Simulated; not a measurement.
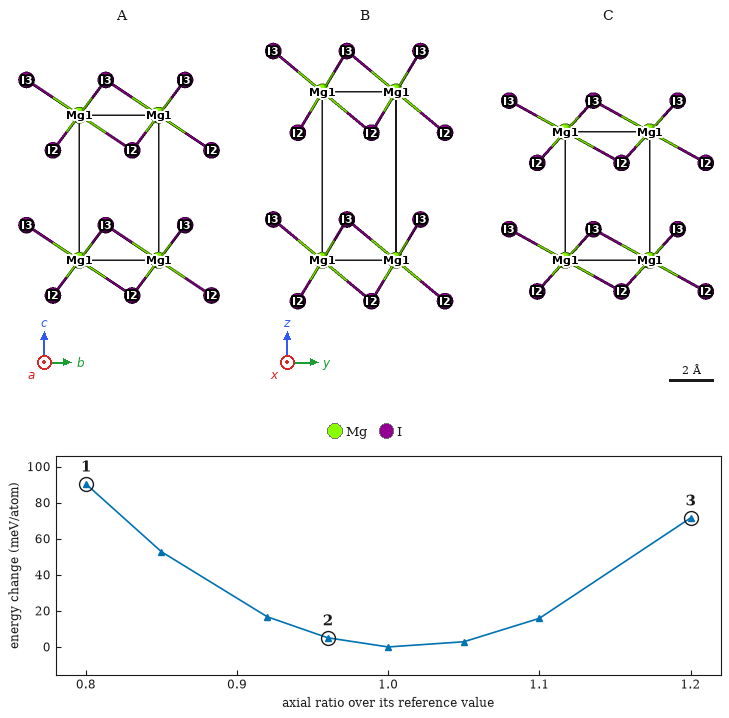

Energy scan for crystalline MgI$_{2}$ (P-3m1), in which the ratio of the cell's length along z to its lengths across, counted as 1 for the reference, is changed at fixed volume (a c/a path), with the atoms kept at their fractional coordinates. x, y and z are the Cartesian axes of the input. The frames are shuffled; the numbered points of the plot belong to them. A ball-and-stick model of the cell of the calculation, seen along the a axis.

Computed with an electronic-structure code, DFT LDA, scalar-relativistic, plane waves, PAW. (plane-wave cutoff 420 eV; k-point mesh 9 × 9 × 4; occupations gaussian; smearing width 0.05 eV; no spin polarisation). Energies (free energies at the smearing named) are counted from the cell as listed in its source, which wasn't relaxed.

Which frame belongs to which numbered point?

Point 1 is frame C (the relative ratio 0.80, 90.4 meV/atom); 2 is frame A (the relative ratio 0.96, 5.1 meV/atom); 3 is frame B (the relative ratio 1.20, 71.5 meV/atom). The lowest computed point lies at the relative ratio 1.00 (0.0 meV/atom). At the ends of the scan the energy is 90.4 meV/atom (0.80) and 71.5 meV/atom (1.20). The unrelaxed reference is under a pressure of −1.4 GPa. The distortion keeps the space group P-3m1. At the relative ratio 0.80 the cell of the drawing goes a 4.154 → 4.474 Å, b 4.154 → 4.474 Å, c 6.862 → 5.913 Å.

Cost: 8 of the runs behind this (LDA single point; inputs of 3 atoms) needed 11 to 12 s of wall time each (median 11 s), on one thread (processor not recorded). The program was a development build.
